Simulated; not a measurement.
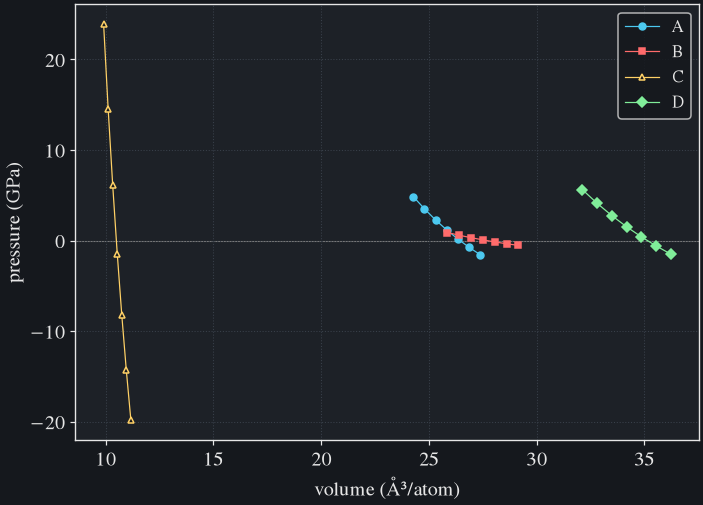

Plotted: pressure against volume, with one curve for each compound, for CaSe, LaSb, RbH and WC (all in space group Fm-3m (No. 225)). The labels are replaced by letters.

Method: all-electron LAPW DFT, no spin polarisation; energies at scaled volumes of the given cell, shape and fractions fixed, counted from the fit's minimum, third-order Birch-Murnaghan fit. Level: PBE.

```tsv
setting	value
occupations	Fermi–Dirac
smearing width	0.05 eV
potentials	all electron LAPW, scalar relativistic
```

> Which letter stands for which compound?

A: CaSe; B: RbH; C: WC; D: LaSb.

Cost: 4 timed runs behind this (PBE equation of state) took 20 s to 1.8 min of wall time each, on 1 to 2 threads of Arm Neoverse N1 or Arm Neoverse V1. Shared hosts; development build.
